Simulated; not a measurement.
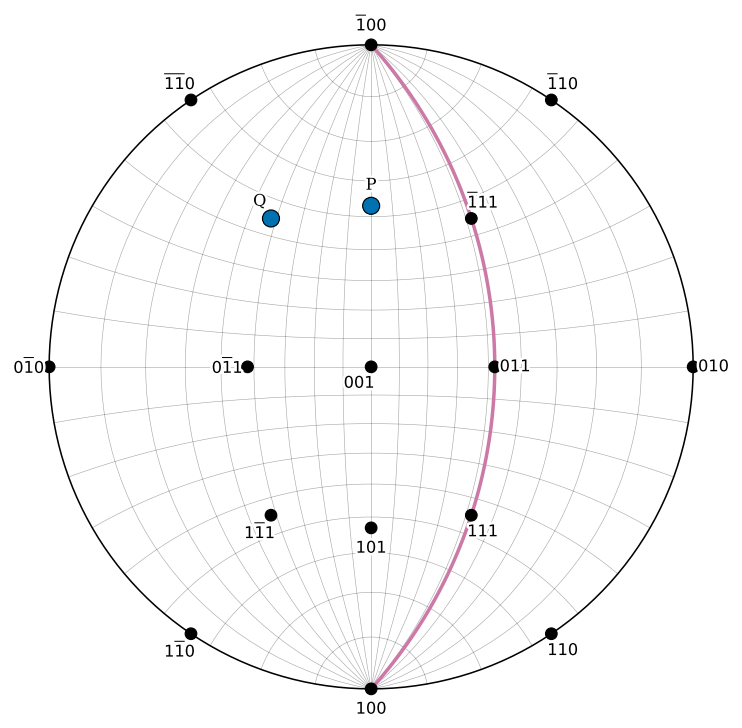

Crystal: TiMo, the input geometry of an electronic-structure calculation (not necessarily at equilibrium). Stereographic projection of plane normals (upper hemisphere) centred on (0 0 1). Geometry calculated from the standardised cell; symmetry tolerance 0.002 Å.

a = 3.187 Å, b = 4.721 Å, c = 4.251 Å, α = 90.00°, β = 90.00°, γ = 90.00°.

**Index the poles marked P, Q.**

P is (−1 0 1), 53.1° from the centre; Q is (−1 −1 1), 58.1° from the centre.

**Which zone does the coloured great circle trace?**

The zone [0 1 −1]: its poles satisfy k − l = 0.

**What is the angle between the normals of (−1 −1 0) and (1 −1 1), and what are their d_hkl = 1/|g|?**

108.5°; d = 2.642 Å and 2.244 Å.

Time and hardware: the r2SCAN single point behind this (2 atoms in its input) was stopped at its time limit after 69 s of wall time on one thread (processor not recorded). The program was a development build.
